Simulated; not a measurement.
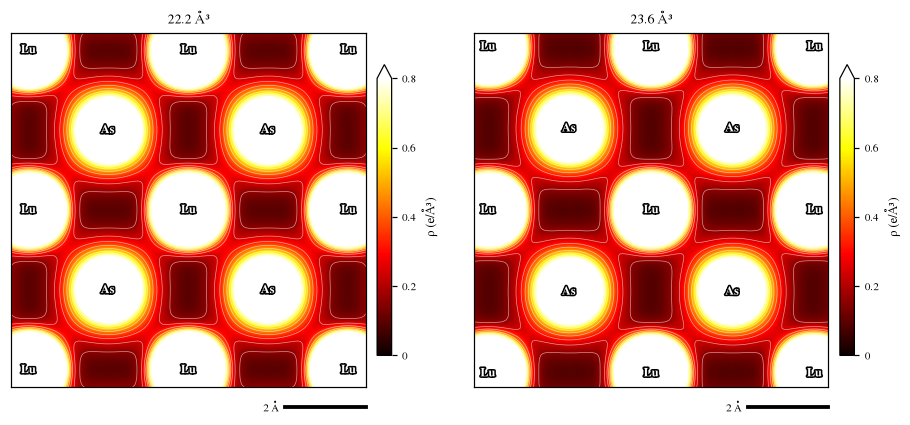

LuAs. The valence pseudo-density of cells scaled evenly to different volumes (given per atom above each panel), on the (110) plane of each (indices in the axes of the cell below), at one length scale and on one colour scale.

A structure from a database of computed crystals, not necessarily the ambient phase.

The calculation used DFT r2SCAN, scalar-relativistic, plane waves, PAW.

Core electrons are frozen (PAW), and the valence fields are smoothed inside the atomic spheres.

The largest cell:

```yaml
crystal:
  lattice:
    - [0.00000, 2.86629, 2.86629]
    - [2.86629, 0.00000, 2.86629]
    - [2.86629, 2.86629, 0.00000]
  atoms:
    - { symbol: Lu, position: [0.50000, 0.50000, 0.50000] }
    - { symbol: As, position: [0.00000, 0.00000, 0.00000] }
```

| volume (Å³/atom) | Lu–As contact in the plane (Å) | ρ at its midpoint (e/Å³) | pressure (GPa) | 
| --- | --- | --- | --- |
| 22.18 | 2.810 | 0.287 | 2.7 | 
| 22.86 | 2.838 | ? | ? | 
| 23.55 | 2.866 | 0.265 | −2.4 | 

Q: What values belong in the row with question marks?

A: Over the known rows ln ρ falls by 1.42 per Å of Lu–As distance (the line through the two), which gives 0.276 e/Å³ at 2.838 Å; the calculation gives 0.276 e/Å³. For the pressure, a straight line in volume between the neighbouring rows gives 0.2 GPa; the calculation gives 0.0.

Wall times with 2 atoms in the input: r2SCAN single point (2 runs), 28 to 37 s each; r2SCAN cell relaxation, 78 s. They ran on one thread of Intel Xeon at 2.5 GHz (Skylake/Cascade Lake). Launch command: `dft run input.yaml --threads 1 --pin off --max-ram 2560MiB --backend cpu --events-out ev --progress --plain --runs-dir out`. This isn't a like-for-like benchmark. The hosts were shared, so the times are rough. The program was a development build.
